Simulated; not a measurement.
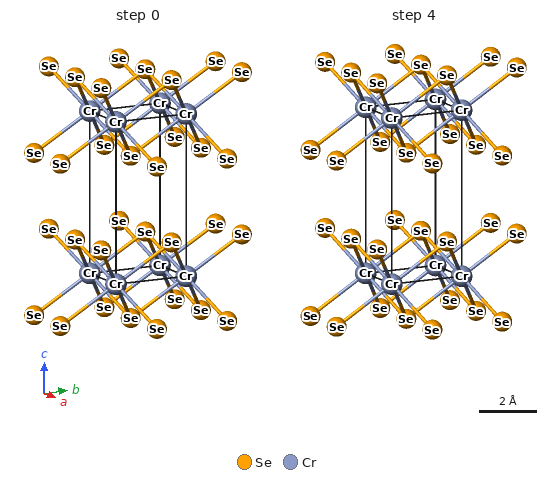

The structure of solid CrSe2 (set up in P-3m1) before (left) and after (right) a relaxation, at one scale.

The picture is a ball-and-stick view of the cell of the calculation, seen slightly off an axis.

The run lets cell and atoms move.

Theory: Kohn-Sham DFT of a periodic cell, PBE, built-in PAW.

The input:
```yaml
crystal:
  lattice:
    - [3.5280658036, 0.0, 0.0]
    - [-1.7640329018, 3.0553946121, 0.0]
    - [0.0, 0.0, 5.7730268628]
  atoms:
    - { symbol: Se, position: [0.3333333333, 0.6666666667, 0.24714899] }
    - { symbol: Se, position: [0.6666666667, 0.3333333333, 0.75285101] }
    - { symbol: Cr, position: [0.0, 0.0, 0.0], spin: 3.0 }
hamiltonian:
  xc: pbe
  pseudopotentials: { kind: paw }
magnetization:
  spin_polarized: true
kpoints:
  mp_grid: { grid: [9, 9, 5] }
scf:
  occupations: { method: fermi_dirac, width: 0.05 }
output:
  forces: true
  stress: true
  write_density: true
  write_potential: true
  elf: true
  volumetric_format: npy
relax:
  f_tol: 0.01
  max_steps: 40
  cell: { stress_tol: 0.05 }
```

Launched with:
```bash
dft run input.yaml --threads 2 --pin off --max-ram 5632MiB --backend cpu --events-out ev --progress --plain --runs-dir out
```

Summarise the run.

The largest moves relative to the cell, 0.005 Å, are those of Se atoms. Cr stays in place. Cell: a = b 3.528 → 3.503 Å (−0.7 %), c 5.773 → 5.909 Å (+2.3 %). Volume +0.9 %. Some distances before and after: Cr–Se 2.487 → 2.492 Å. The space group stays P-3m1 (No. 164). Over 3 accepted moves (4 points after the start) the energy falls by 1.6 meV per atom. The largest force component goes from 0.11 to 0.0024 eV/Å. The pressure goes from 0.35 to −0.01 GPa. At 1 point the geometry stayed and the basis and grid were re-selected for the new cell (energy shift of less than 0.05 meV per atom at most each time).

Limits of the set-up: layers or molecules are held without a dispersion correction, so their spacing is unreliable; only the magnetic order of this start and cell was tried (total moment 2.2 μB per cell).

Run time: the PBE cell relaxation behind this (3 atoms in its input) took 10 s (wall time) on 2 threads of AMD EPYC 9R45 (Zen 5), with a peak memory of 0.52 GiB. The host was shared with other jobs. The program was a development build.
